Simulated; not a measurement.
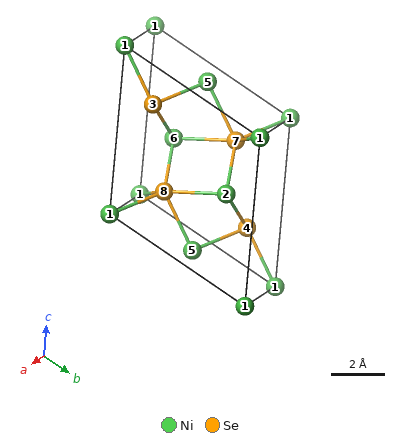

*The input geometry (ball-and-stick view of the reduced cell, seen slightly off an axis; atoms are numbered from 1 in the order of the input). An atom can appear more than once, as a periodic image.*

**NiSe: single-point calculation**

NiSe (P6₃/mmc, 8 atoms in the cell), computed with DFT LDA+U+J, scalar-relativistic, plane waves, PAW, U = 4 eV, J = 0.5 eV on Ni atom 1 d; U = 4 eV, J = 0.5 eV on Ni atom 2 d; U = 4 eV, J = 0.5 eV on Ni atom 5 d; U = 4 eV, J = 0.5 eV on Ni atom 6 d.

The structure derives from an entry of the Crystallography Open Database. The run did not end well. It belongs to a series of runs on one base structure; here: random orbitals: pairs, high filling. Figures and captions count atoms from 1; the log counts them from 0 in places.

The input
```yaml
crystal:
  lattice:
    - [3.66130116, 0.0, 0.0]
    - [-1.83065058, 3.17077982, 5.35620095]
    - [0.0, 0.0, 10.7124019]
  atoms:
    - { symbol: Ni, position: [0.0, 0.0, 0.0], spin: 2.0 }
    - { symbol: Ni, position: [0.0, 0.0, 0.25], spin: 2.0 }
    - { symbol: Se, position: [0.3333333333, 0.6666666667, 0.7916666667] }
    - { symbol: Se, position: [0.6666666667, 0.3333333333, 0.2083333334] }
    - { symbol: Ni, position: [0.0, 0.0, 0.5], spin: -2.0 }
    - { symbol: Ni, position: [0.0, 0.0, 0.75], spin: -2.0 }
    - { symbol: Se, position: [0.3333333333, 0.6666666667, 0.2916666666] }
    - { symbol: Se, position: [0.6666666667, 0.3333333333, 0.7083333334] }
basis:
  ecutwfc: 420
  ecutrho_ratio: 4
kpoints:
  mp_grid: { grid: [6, 6, 6] }
hamiltonian:
  xc: lda
  hubbard:
    sites:
      - { site: 0, l: d, u: 4.0, j: 0.5, starting_ns: [{ spin: up, occupation_matrix: s0up }, { spin: down, occupation_matrix: s0down }] }
      - { site: 1, l: d, u: 4.0, j: 0.5, starting_ns: [{ spin: up, occupation_matrix: s1up }, { spin: down, occupation_matrix: s1down }] }
      - { site: 4, l: d, u: 4.0, j: 0.5, starting_ns: [{ spin: up, occupation_matrix: s4up }, { spin: down, occupation_matrix: s4down }] }
      - { site: 5, l: d, u: 4.0, j: 0.5, starting_ns: [{ spin: up, occupation_matrix: s5up }, { spin: down, occupation_matrix: s5down }] }
    occupation_matrices:
      s0up:
        matrix:
          - [0.97, 0.0, 0.0, 0.0, 0.0]
          - [0.0, 0.97, 0.0, 0.0, 0.0]
          - [0.0, 0.0, 0.97, 0.0, 0.0]
          - [0.0, 0.0, 0.0, 0.97, 0.0]
          - [0.0, 0.0, 0.0, 0.0, 0.97]
      s0down:
        matrix:
          - [0.02, 0.0, 0.0, 0.0, 0.0]
          - [0.0, 0.02, 0.0, 0.0, 0.0]
          - [0.0, 0.0, 0.97, 0.0, 0.0]
          - [0.0, 0.0, 0.0, 0.97, 0.0]
          - [0.0, 0.0, 0.0, 0.0, 0.97]
      s1up:
        matrix:
          - [0.97, 0.0, 0.0, 0.0, 0.0]
          - [0.0, 0.97, 0.0, 0.0, 0.0]
          - [0.0, 0.0, 0.97, 0.0, 0.0]
          - [0.0, 0.0, 0.0, 0.97, 0.0]
          - [0.0, 0.0, 0.0, 0.0, 0.97]
      s1down:
        matrix:
          - [0.73413, 0.0, 0.0, 0.0, -0.41042]
          - [0.0, 0.97, 0.0, 0.0, 0.0]
          - [0.0, 0.0, 0.97, 0.0, 0.0]
          - [0.0, 0.0, 0.0, 0.02, 0.0]
          - [-0.41042, 0.0, 0.0, 0.0, 0.25587]
      s4up:
        matrix:
          - [0.97, 0.0, 0.0, 0.0, 0.0]
          - [0.0, 0.73413, 0.0, -0.41042, 0.0]
          - [0.0, 0.0, 0.02, 0.0, 0.0]
          - [0.0, -0.41042, 0.0, 0.25587, 0.0]
          - [0.0, 0.0, 0.0, 0.0, 0.97]
      s4down:
        matrix:
          - [0.97, 0.0, 0.0, 0.0, 0.0]
          - [0.0, 0.97, 0.0, 0.0, 0.0]
          - [0.0, 0.0, 0.97, 0.0, 0.0]
          - [0.0, 0.0, 0.0, 0.97, 0.0]
          - [0.0, 0.0, 0.0, 0.0, 0.97]
      s5up:
        matrix:
          - [0.02, 0.0, 0.0, 0.0, 0.0]
          - [0.0, 0.97, 0.0, 0.0, 0.0]
          - [0.0, 0.0, 0.97, 0.0, 0.0]
          - [0.0, 0.0, 0.0, 0.73413, -0.41042]
          - [0.0, 0.0, 0.0, -0.41042, 0.25587]
      s5down:
        matrix:
          - [0.97, 0.0, 0.0, 0.0, 0.0]
          - [0.0, 0.97, 0.0, 0.0, 0.0]
          - [0.0, 0.0, 0.97, 0.0, 0.0]
          - [0.0, 0.0, 0.0, 0.97, 0.0]
          - [0.0, 0.0, 0.0, 0.0, 0.97]
    ns_hold: until_converged
scf:
  occupations: { method: gaussian, width: 0.05 }
  lower_state_search: "off"
  max_iter: 150
output:
  forces: true
  stress: true
  eigenvalues: true
  populations: true
  hubbard:
    sites:
      - { site: 0, l: d }
      - { site: 1, l: d }
      - { site: 4, l: d }
      - { site: 5, l: d }
magnetization:
  spin_polarized: true
```

Launched with:
```bash
dft run input.yaml --threads 4 --pin off --max-ram 6144MiB --backend cpu --events-out ev --progress --plain --runs-dir out
```

Log
```
Warning: crystal.symmetry: narrowed to the stabiliser of the occupation matrices — unitary ops 4 → 1, anti-unitary 4 → 0; lowered by the specified shells (site 0, l: d), (site 1, l: d), (site 4, l: d), (site 5, l: d); largest admitted image defect 4.4e-16, smallest excluded 8.2e-1 — at a splitting's scale: the group the occupation matrices' own texture admits
Ni: projections on atomic orbitals take those of the free atom [Ne] 3s2 3p6 3d8 4s2, of charge +0.00 (hamiltonian.pseudopotentials.projection_atoms); the dataset's partial waves leave at most 1.6e-6 of an orbital's norm unspanned inside its sphere
Se: projections on atomic orbitals take those of the free atom [Ar] 3d10 4s2 4p4, of charge +0.00 (hamiltonian.pseudopotentials.projection_atoms); the dataset's partial waves leave at most 2.3e-6 of an orbital's norm unspanned inside its sphere
Engine: dft, aarch64-unknown-linux-gnu
Pseudopotentials: kind: paw
Pseudopotential: Ni, paw, valence charge 18, recommended cutoff 420 eV (normal), Ni.paw
Pseudopotential: Se, paw, valence charge 16, recommended cutoff 420 eV (normal), Se.paw
Functional definition: SPW92
  exchange = slater_x
  correlation = pw_c
Crystal: 8 atoms, lattice volume = 124.362 Å³
Basis set: ecut = 420 eV, 2425 PW (Γ)
Bands: 87, of which v1, the nominal top of the filled ones, is band 68 counted from 1 (67 counted from 0)
Symmetry: 1 space group operations
k-points: 112 of 216 (time reversal used)
Non-local potential: Ni, projectors of the file, l = 0: 3, l = 1: 2, l = 2: 3, l = 3: 1
Non-local potential: Se, projectors of the file, l = 0: 2, l = 1: 2, l = 2: 3, l = 3: 1
PAW form: soft (Blöchl's): semilocal exchange-correlation on the pseudo side does not see the compensation charge
PAW frozen core: Ni, regenerated for the run's functional, and the local potential with it (the file was generated under x = pbe(κ = 0.804, μ = 0.2195149727645171), c = pbe(β = 0.06672455060314922))
PAW frozen core: Se, regenerated for the run's functional, and the local potential with it (the file was generated under x = pbe(κ = 0.804, μ = 0.2195149727645171), c = pbe(β = 0.06672455060314922))
PAW one-centre angular grid: Ni, 590 points (default); XC on 64 Gauss nodes
PAW one-centre angular grid: Se, 590 points (default); XC on 64 Gauss nodes
Initial density: superposition of atomic densities (chi_scale 0.1, normalization cell)
Starting moments: Σ|m| = 8 μB on 4 of 8 sites
Initial wavefunctions: pseudopotential atomic-orbital guess
Functional: x = slater, c = lda
SCF iter   1: F=—  HF=-44617.281584 eV  |F-HF|=—  |Δ(HF+E_count)|=         —  Δρ=1.26e-1 (↑9.20e-2 ↓1.26e-1)  dr2=1.79e1  dr2_m=8.86e0  M=-0.512 μB ∫|m|=3.556 μB  β_m=0.30  ethr=3.10e-3  ⟨swp⟩=5.3  Hψ=64936  notcnv=0  defer=270
preconditioner: auto → Kerker (q_TF=auto, 2.769 Å⁻¹)  [metal: Δε(μ)=0.003 eV  Ē_g=11.526 eV  σ=0.050 eV  W_gap=0.03  n_scr=46 (ndim 8)  ℏωp=26.6 eV  f_vac=0.000  D(μ)=6.85/eV (n_scr^D=74)]
spin=Collinear: Kerker preconditioning applied to the charge; magnetization (m = ρ↑ − ρ↓) channel mixes plain (no charge-response kernel on spin).
SCF iter   2: F=—  HF=-44616.340310 eV  |F-HF|=—  |Δ(HF+E_count)|=   9.41e-1  Δρ=5.54e-2 (↑4.88e-2 ↓5.54e-2)  dr2=2.43e0  dr2_m=1.55e0  M=0.143 μB ∫|m|=5.334 μB  β_m=0.30  ethr=3.10e-3  ⟨swp⟩=3.0  Hψ=38682  notcnv=0  defer=2789
SCF iter   3: F=—  HF=-44616.205331 eV  |F-HF|=—  |Δ(HF+E_count)|=   1.35e-1  Δρ=5.78e-2 (↑3.18e-2 ↓5.78e-2)  dr2=3.50e0  dr2_m=1.55e0  M=-0.843 μB ∫|m|=4.763 μB  β_m=0.30  ethr=1.79e-3  ⟨swp⟩=2.5  Hψ=28721  notcnv=0  defer=2742
SCF iter   4: F=—  HF=-44616.101569 eV  |F-HF|=—  |Δ(HF+E_count)|=   1.04e-1  Δρ=3.94e-2 (↑3.94e-2 ↓2.43e-2)  dr2=1.40e0  dr2_m=7.77e-1  M=-0.028 μB ∫|m|=4.624 μB  β_m=0.30  ethr=1.79e-3  ⟨swp⟩=2.0  Hψ=22570  notcnv=0  defer=2795
SCF iter   5: F=—  HF=-44615.900925 eV  |F-HF|=—  |Δ(HF+E_count)|=   2.01e-1  Δρ=2.33e-2 (↑2.33e-2 ↓1.16e-2)  dr2=4.41e-1  dr2_m=2.53e-1  M=-0.301 μB ∫|m|=4.888 μB  β_m=0.30  ethr=1.03e-3  ⟨swp⟩=2.0  Hψ=22223  notcnv=0  defer=2845
SCF iter   6: F=—  HF=-44615.918933 eV  |F-HF|=—  |Δ(HF+E_count)|=   1.80e-2  Δρ=1.30e-2 (↑1.30e-2 ↓9.47e-3)  dr2=8.30e-2  dr2_m=1.09e-1  M=-0.357 μB ∫|m|=4.898 μB  β_m=1.00  ethr=3.24e-4  ⟨swp⟩=2.2  Hψ=22114  notcnv=0  defer=2743
SCF iter   7: F=—  HF=-44615.931941 eV  |F-HF|=—  |Δ(HF+E_count)|=   1.30e-2  Δρ=3.43e-3 (↑3.43e-3 ↓3.14e-3)  dr2=3.89e-2  dr2_m=3.04e-3  M=-0.402 μB ∫|m|=4.919 μB  β_m=0.30  ethr=6.10e-5  ⟨swp⟩=2.0  Hψ=32716  notcnv=0  defer=2757
SCF iter   8: F=—  HF=-44615.942222 eV  |F-HF|=—  |Δ(HF+E_count)|=   1.03e-2  Δρ=4.47e-3 (↑2.27e-3 ↓4.47e-3)  dr2=3.53e-2  dr2_m=4.78e-3  M=-0.331 μB ∫|m|=4.905 μB  β_m=0.30  ethr=2.86e-5  ⟨swp⟩=2.0  Hψ=19608  notcnv=0  defer=2752
SCF iter   9: F=—  HF=-44615.946225 eV  |F-HF|=—  |Δ(HF+E_count)|=   4.00e-3  Δρ=2.20e-3 (↑1.78e-3 ↓2.20e-3)  dr2=9.68e-3  dr2_m=1.64e-3  M=-0.335 μB ∫|m|=4.896 μB  β_m=0.30  ethr=2.59e-5  ⟨swp⟩=1.5  Hψ=17448  notcnv=0  defer=2752
SCF iter  10: F=—  HF=-44615.949612 eV  |F-HF|=—  |Δ(HF+E_count)|=   3.39e-3  Δρ=4.47e-3 (↑2.22e-3 ↓4.47e-3)  dr2=2.51e-2  dr2_m=7.41e-3  M=-0.423 μB ∫|m|=4.837 μB  β_m=0.30  ethr=7.12e-6  ⟨swp⟩=2.0  Hψ=24078  notcnv=0  defer=2752
SCF iter  11: F=—  HF=-44615.950818 eV  |F-HF|=—  |Δ(HF+E_count)|=   1.21e-3  Δρ=2.31e-3 (↑1.18e-3 ↓2.31e-3)  dr2=7.03e-3  dr2_m=1.90e-3  M=-0.410 μB ∫|m|=4.849 μB  β_m=0.30  ethr=7.12e-6  ⟨swp⟩=1.0  Hψ=17296  notcnv=0  defer=2744
SCF iter  12: F=—  HF=-44615.952578 eV  |F-HF|=—  |Δ(HF+E_count)|=   1.76e-3  Δρ=3.48e-3 (↑3.48e-3 ↓2.17e-3)  dr2=2.11e-2  dr2_m=4.20e-3  M=-0.322 μB ∫|m|=4.849 μB  β_m=0.30  ethr=5.17e-6  ⟨swp⟩=2.0  Hψ=20183  notcnv=0  defer=2744
SCF iter  13: F=—  HF=-44615.952645 eV  |F-HF|=—  |Δ(HF+E_count)|=   6.66e-5  Δρ=2.16e-3 (↑2.16e-3 ↓1.14e-3)  dr2=9.14e-3  dr2_m=1.09e-3  M=-0.340 μB ∫|m|=4.846 μB  β_m=0.30  ethr=5.17e-6  ⟨swp⟩=1.0  Hψ=17421  notcnv=0  defer=2744
SCF iter  14: F=—  HF=-44615.952578 eV  |F-HF|=—  |Δ(HF+E_count)|=   6.68e-5  Δρ=1.26e-3 (↑1.26e-3 ↓9.78e-4)  dr2=1.32e-3  dr2_m=1.08e-3  M=-0.391 μB ∫|m|=4.849 μB  β_m=0.30  ethr=5.17e-6  ⟨swp⟩=1.0  Hψ=17058  notcnv=0  defer=2740
SCF iter  15: F=—  HF=-44615.952730 eV  |F-HF|=—  |Δ(HF+E_count)|=   1.52e-4  Δρ=6.64e-4 (↑5.39e-4 ↓6.64e-4)  dr2=1.60e-4  dr2_m=3.73e-4  M=-0.387 μB ∫|m|=4.845 μB  β_m=0.30  ethr=9.74e-7  ⟨swp⟩=1.0  Hψ=17271  notcnv=0  defer=2733
Mixer restart at iter 15: flushing history
spin-set hold released at iteration 15 (site moments' squared step at or under half its running peak, from the soft ceiling on): the magnetisation degrees of freedom join the quasi-Newton model from the next iteration; the mixer history was flushed
SCF iter  16: F=—  HF=-44615.952830 eV  |F-HF|=—  |Δ(HF+E_count)|=   1.01e-4  Δρ=6.09e-4 (↑6.09e-4 ↓1.92e-4)  dr2=4.88e-4  dr2_m=1.06e-4  M=-0.376 μB ∫|m|=4.843 μB  β_m=0.36  ethr=1.18e-7  ⟨swp⟩=2.0  Hψ=21664  notcnv=0  defer=2733
SCF iter  17: F=—  HF=-44615.953038 eV  |F-HF|=—  |Δ(HF+E_count)|=   2.07e-4  Δρ=1.61e-3 (↑1.61e-3 ↓1.39e-3)  dr2=5.27e-3  dr2_m=1.26e-3  M=-0.414 μB ∫|m|=4.846 μB  β_m=0.06  ethr=1.18e-7  ⟨swp⟩=2.0  Hψ=32024  notcnv=0  defer=2728  recentre
SCF iter  18: F=—  HF=-44615.952863 eV  |F-HF|=—  |Δ(HF+E_count)|=   1.75e-4  Δρ=3.24e-4 (↑3.24e-4 ↓2.97e-4)  dr2=9.27e-6  dr2_m=1.07e-4  M=-0.385 μB ∫|m|=4.843 μB  β_m=0.12  ethr=1.18e-7  ⟨swp⟩=2.0  Hψ=31250  notcnv=0  defer=2724
SCF iter  19: F=—  HF=-44615.952949 eV  |F-HF|=—  |Δ(HF+E_count)|=   8.63e-5  Δρ=1.48e-4 (↑1.48e-4 ↓1.22e-4)  dr2=4.74e-6  dr2_m=1.91e-5  M=-0.390 μB ∫|m|=4.841 μB  β_m=0.31  ethr=6.82e-9  ⟨swp⟩=2.0  Hψ=32434  notcnv=0  defer=2724
SCF iter  20: F=—  HF=-44615.952951 eV  |F-HF|=—  |Δ(HF+E_count)|=   1.43e-6  Δρ=1.04e-4 (↑6.27e-5 ↓1.04e-4)  dr2=1.78e-5  dr2_m=4.41e-6  M=-0.392 μB ∫|m|=4.839 μB  β_m=0.36  ethr=3.48e-9  ⟨swp⟩=2.0  Hψ=31344  notcnv=0  defer=2724
SCF iter  21: F=—  HF=-44615.952951 eV  |F-HF|=—  |Δ(HF+E_count)|=   4.47e-7  Δρ=1.17e-4 (↑5.24e-5 ↓1.17e-4)  dr2=2.10e-5  dr2_m=4.05e-6  M=-0.392 μB ∫|m|=4.839 μB  β_m=0.31  ethr=3.48e-9  ⟨swp⟩=2.0  Hψ=21678  notcnv=0  defer=2724
SCF iter  22: F=—  HF=-44615.952951 eV  |F-HF|=—  |Δ(HF+E_count)|=   3.55e-7  Δρ=4.60e-5 (↑4.60e-5 ↓2.20e-5)  dr2=1.97e-6  dr2_m=8.18e-7  M=-0.391 μB ∫|m|=4.839 μB  β_m=0.65  ethr=3.48e-9  ⟨swp⟩=2.0  Hψ=19976  notcnv=0  defer=2724
SCF iter  23: F=—  HF=-44615.952951 eV  |F-HF|=—  |Δ(HF+E_count)|=   1.66e-7  Δρ=3.08e-5 (↑3.08e-5 ↓3.69e-6)  dr2=1.14e-6  dr2_m=2.41e-7  M=-0.391 μB ∫|m|=4.838 μB  β_m=0.74  ethr=1.45e-9  ⟨swp⟩=1.3  Hψ=16861  notcnv=0  defer=2724
SCF iter  24: F=—  HF=-44615.952951 eV  |F-HF|=—  |Δ(HF+E_count)|=   1.71e-8  Δρ=2.48e-5 (↑2.48e-5 ↓1.43e-5)  dr2=9.18e-7  dr2_m=1.78e-7  M=-0.391 μB ∫|m|=4.839 μB  β_m=0.49  ethr=8.35e-10  ⟨swp⟩=2.0  Hψ=22287  notcnv=0  defer=2724
SCF iter  25: F=—  HF=-44615.952951 eV  |F-HF|=—  |Δ(HF+E_count)|=   6.12e-8  Δρ=1.76e-5 (↑1.76e-5 ↓2.97e-6)  dr2=4.10e-7  dr2_m=7.41e-8  M=-0.391 μB ∫|m|=4.839 μB  β_m=0.40  ethr=6.75e-10  ⟨swp⟩=1.4  Hψ=17023  notcnv=0  defer=2724
SCF iter  26: F=—  HF=-44615.952951 eV  |F-HF|=—  |Δ(HF+E_count)|=   1.49e-8  Δρ=5.86e-6 (↑5.86e-6 ↓1.52e-6)  dr2=5.44e-8  dr2_m=8.45e-9  M=-0.391 μB ∫|m|=4.839 μB  β_m=0.40  ethr=3.01e-10  ⟨swp⟩=1.0  Hψ=16762  notcnv=0  defer=2724
Mixer restart at iter 26: flushing history
SCF iter  27: F=—  HF=-44615.955989 eV  |F-HF|=—  |Δ(HF+E_count)|=         —  Δρ=4.96e-5 (↑4.81e-5 ↓4.96e-5)  dr2=3.54e-6  dr2_m=1.66e-6  M=-0.391 μB ∫|m|=4.837 μB  β_m=0.40  ethr=4.00e-11  ⟨swp⟩=2.0  Hψ=20038  notcnv=0  defer=2724
SCF iter  28: F=—  HF=-44618.241056 eV  |F-HF|=—  |Δ(HF+E_count)|=    2.29e0  Δρ=3.83e-2 (↑3.83e-2 ↓3.13e-2)  dr2=1.79e0  dr2_m=8.49e-1  M=-0.264 μB ∫|m|=3.718 μB  β_m=0.00  ethr=4.00e-11  ⟨swp⟩=6.0  Hψ=61105  notcnv=0  defer=2724
SCF iter  29: F=—  HF=-44618.247928 eV  |F-HF|=—  |Δ(HF+E_count)|=   6.87e-3  Δρ=3.82e-2 (↑3.82e-2 ↓3.13e-2)  dr2=1.79e0  dr2_m=8.48e-1  M=-0.264 μB ∫|m|=3.717 μB  β_m=0.00  ethr=4.00e-11  ⟨swp⟩=3.0  Hψ=53294  notcnv=0  defer=2714
SCF iter  30: F=—  HF=-44618.247490 eV  |F-HF|=—  |Δ(HF+E_count)|=   4.38e-4  Δρ=3.82e-2 (↑3.82e-2 ↓3.11e-2)  dr2=1.78e0  dr2_m=8.44e-1  M=-0.262 μB ∫|m|=3.717 μB  β_m=0.00  ethr=4.00e-11  ⟨swp⟩=3.0  Hψ=47249  notcnv=0  defer=2714
SCF iter  31: F=—  HF=-44618.228410 eV  |F-HF|=—  |Δ(HF+E_count)|=   1.91e-2  Δρ=3.65e-2 (↑3.65e-2 ↓3.10e-2)  dr2=1.64e0  dr2_m=8.07e-1  M=-0.279 μB ∫|m|=3.736 μB  β_m=0.00  ethr=4.00e-11  ⟨swp⟩=4.2  Hψ=62530  notcnv=0  defer=2714
SCF iter  32: F=—  HF=-44618.200031 eV  |F-HF|=—  |Δ(HF+E_count)|=   2.84e-2  Δρ=3.53e-2 (↑3.53e-2 ↓2.94e-2)  dr2=1.46e0  dr2_m=7.59e-1  M=-0.278 μB ∫|m|=3.768 μB  β_m=0.00  ethr=4.00e-11  ⟨swp⟩=5.1  Hψ=66990  notcnv=0  defer=2714
SCF iter  33: F=—  HF=-44618.169763 eV  |F-HF|=—  |Δ(HF+E_count)|=   3.03e-2  Δρ=3.19e-2 (↑2.86e-2 ↓3.19e-2)  dr2=1.15e0  dr2_m=6.79e-1  M=-0.370 μB ∫|m|=3.818 μB  β_m=0.01  ethr=4.00e-11  ⟨swp⟩=6.0  Hψ=86262  notcnv=0  defer=2714
SCF iter  34: F=—  HF=-44618.131590 eV  |F-HF|=—  |Δ(HF+E_count)|=   3.82e-2  Δρ=2.75e-2 (↑2.41e-2 ↓2.75e-2)  dr2=6.43e-1  dr2_m=5.39e-1  M=-0.387 μB ∫|m|=3.930 μB  β_m=0.02  ethr=4.00e-11  ⟨swp⟩=6.0  Hψ=87722  notcnv=0  defer=2714
SCF iter  35: F=—  HF=-44618.347159 eV  |F-HF|=—  |Δ(HF+E_count)|=   2.16e-1  Δρ=2.18e-2 (↑2.03e-2 ↓2.18e-2)  dr2=2.13e-1  dr2_m=3.32e-1  M=-0.399 μB ∫|m|=4.158 μB  β_m=0.22  ethr=4.00e-11  ⟨swp⟩=6.1  Hψ=87445  notcnv=0  defer=2719
SCF iter  36: F=—  HF=-44619.174867 eV  |F-HF|=—  |Δ(HF+E_count)|=   8.28e-1  Δρ=3.49e-2 (↑3.49e-2 ↓2.88e-2)  dr2=9.63e-1  dr2_m=8.46e-1  M=-0.261 μB ∫|m|=3.588 μB  β_m=0.11  ethr=4.00e-11  ⟨swp⟩=6.4  Hψ=99698  notcnv=0  defer=2788
SCF iter  37: F=—  HF=-44619.500864 eV  |F-HF|=—  |Δ(HF+E_count)|=   3.26e-1  Δρ=2.80e-2 (↑2.80e-2 ↓2.72e-2)  dr2=5.20e-1  dr2_m=6.64e-1  M=-0.300 μB ∫|m|=3.568 μB  β_m=0.09  ethr=4.00e-11  ⟨swp⟩=6.8  Hψ=95111  notcnv=0  defer=2788
```

What the run reported

```tsv
quantity	value
outcome	stopped at the time limit
space group (tolerance 0.01 Å)	P6₃/mmc (194)
hardware	4 threads of Arm Neoverse V2, 24 GiB of memory available, shared host
wall time	4.1 min (CPU time 16 min)
peak memory	2 GiB
```

The run was cut off by its time limit, so the output is incomplete. The program warns: the occupation matrices lower the symmetry.
